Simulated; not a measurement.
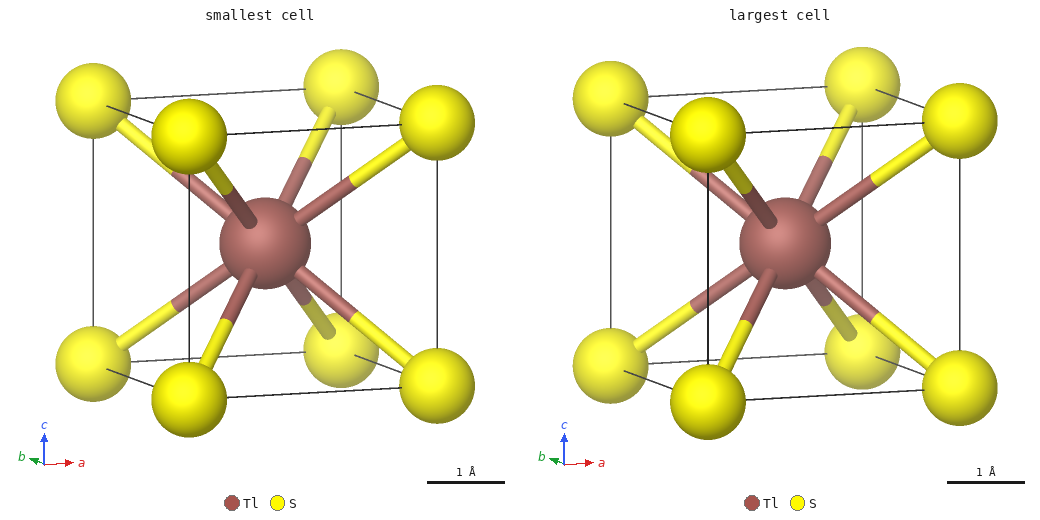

TlS, caesium chloride (CsCl, B2) type, space group Pm-3m (No. 221), relaxed (cell and atoms, zero pressure) with four choices of dispersion term on top of PBEsol; the smallest and the largest of the relaxed conventional cells are drawn to one scale (sticks follow a distance rule). The start was a structure listed in the Materials Project. It needn't be the stable form of this composition.

Alike in all runs: unnamed code; functional PBEsol; potentials built-in PAW; cutoff 420 eV; k mesh 7 × 7 × 7 on the run's cell of 2 atoms; occupations fermi-dirac, width 0.05 eV; no spin polarisation; no spin-orbit coupling. All runs are metallic.

| level | volume (Å³/atom) | a (Å) |
| --- | --- | --- |
| D3(BJ)-ATM | ? | ? |
| none | 21.64 | 3.511 |
| D3(BJ) | 20.67 | 3.458 |
| D4 | 21.05 | 3.479 |

What does D3(BJ)-ATM give?

Volume 20.79 Å³/atom; a 3.464 Å. That is between D3(BJ) and D4 in volume.

Order the levels by the relaxed volume, smallest first.

D3(BJ) (20.67 Å³/atom), D3(BJ)-ATM (20.79 Å³/atom), D4 (21.05 Å³/atom), none (21.64 Å³/atom). Rows within a few tenths of a per cent can't be told apart.

Caveat: the plane-wave basis is chosen anew once the cell has moved, so the energies of steps on either side of that aren't comparable; an odd number of electrons without spin polarisation forces a metal, and a magnetic or distorted state may lie lower; the relaxed volumes lie -11 to -7 % from the starting cell; pairwise dispersion terms can overbind metals strongly; spin-orbit coupling is left out, which matters for Tl, in volumes and forces too.

Cost: 4 timed runs behind this (inputs of 2 atoms) took 2.2 to 2.5 s of wall time each, on 2 threads of Intel Xeon 6975P-C (Granite Rapids). Among them: PBEsol+D3(BJ) cell relaxation, 2.2 s; PBEsol+D4 cell relaxation, 2.3 s; PBEsol cell relaxation, 2.3 s. The times give a sense of scale, and aren't a controlled comparison. The hosts were shared, so the times are rough. The program was a development build.
